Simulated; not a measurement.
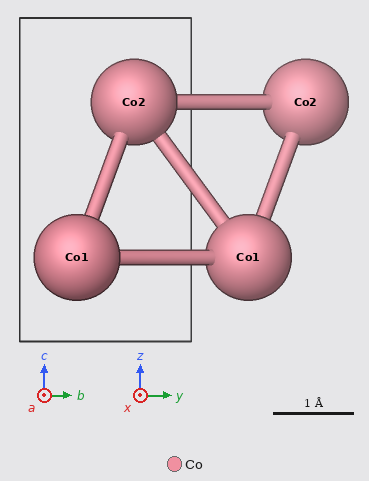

Energy scan for solid Co (P-3m1), in which the cell is strained equally along x and y and separately along z, with the atoms kept at their fractional coordinates. x, y and z are the Cartesian axes of the input. The picture shows the reference cell. Style: ball-and-stick. Shown: the cell of the calculation, repeated 2 × 2 × 1 with one cell outlined, along the a axis.

All numbers below come from DFT PBEsol, scalar-relativistic, plane waves, PAW. Settings: plane-wave cutoff 420 eV; k-point mesh 24 × 24 × 12; occupations gaussian; smearing width 0.15 eV; collinear spin. Energies (free energies at the smearing named) are counted from the cell as listed in its source, which wasn't relaxed.

Input file:
```yaml
crystal:
  lattice:
    - [2.4873648738, 0.0, 0.0]
    - [-1.2436824369, 2.1541211692, 0.0]
    - [0.0, 0.0, 4.0632895034]
  atoms:
    - { symbol: Co, position: [0.6666666667, 0.3333333333, 0.259861], spin: 1.91 }
    - { symbol: Co, position: [0.3333333333, 0.6666666667, 0.740139], spin: 1.91 }
basis:
  ecutwfc: 420
kpoints:
  mp_grid: { grid: [24, 24, 12] }
hamiltonian:
  xc: pbesol
scf:
  occupations: { method: gaussian, width: 0.15 }
output:
  forces: true
  stress: true
  eigenvalues: true
  populations: true
  write_density: true
  write_potential: true
  elf: true
  volumetric_format: npy
magnetization:
  spin_polarized: true
```

Command:
```bash
dft run input.yaml --threads 1 --pin off --max-ram 2560MiB --backend cpu --events-out ev --progress --plain --runs-dir out
```

> Predict the energy profile on a grid with rows −0.030, −0.015, 0.000, 0.015, 0.030 and columns −0.030, −0.015, 0.000, 0.015, 0.030 (strain along x and y; strain along z).

Rows: strain along x and y; columns: strain along z; values in meV/atom.

|  | −0.030 | −0.015 | 0.000 | 0.015 | 0.030 |
| --- | --- | --- | --- | --- | --- |
| −0.030 | 4.4 | −2.2 | −1.6 | 5.4 | 18.0 |
| −0.015 | −11.9 | −14.3 | −9.9 | 0.6 | 16.4 |
| 0.000 | −9.5 | −8.0 | 0.0 | 13.7 | 32.5 |
| 0.015 | 9.0 | 14.3 | 25.6 | 42.4 | 63.9 |
| 0.030 | 41.3 | 50.2 | 64.8 | 84.4 | 108.5 |

In pairs of (strain along x and y; strain along z): the lowest computed point lies at (−0.015, −0.015) (−14.3 meV/atom), the highest at (0.030, 0.030) (108.5 meV/atom). The valley is tilted: raising the in-plane strain is made harder by raising the strain along z (cross term 0.37 of the geometric mean of the two curvatures). Over the ranges scanned the energy rises more along the first axis, the in-plane strain. The pressure runs from −23.6 GPa at (0.030, 0.030) to 12.9 GPa at (−0.030, −0.030).

As a map, interpolated between the computed points (dots):

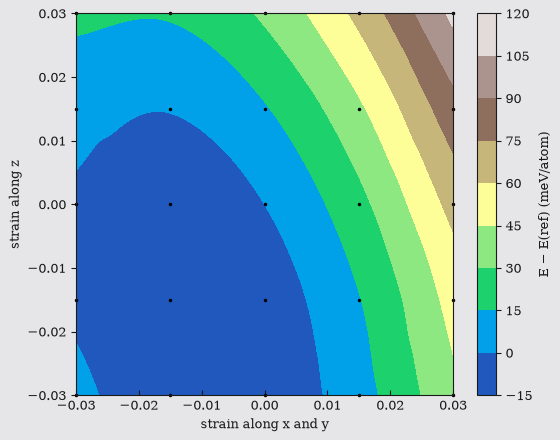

Cost: 25 of the runs behind this (PBEsol single point; inputs of 2 atoms) took 26 to 51 s of wall time each (median 28 s), on one thread of Intel Xeon 6975P-C (Granite Rapids) or Intel Xeon at 2.7 GHz. The hosts were shared with other jobs. The program was a development build.
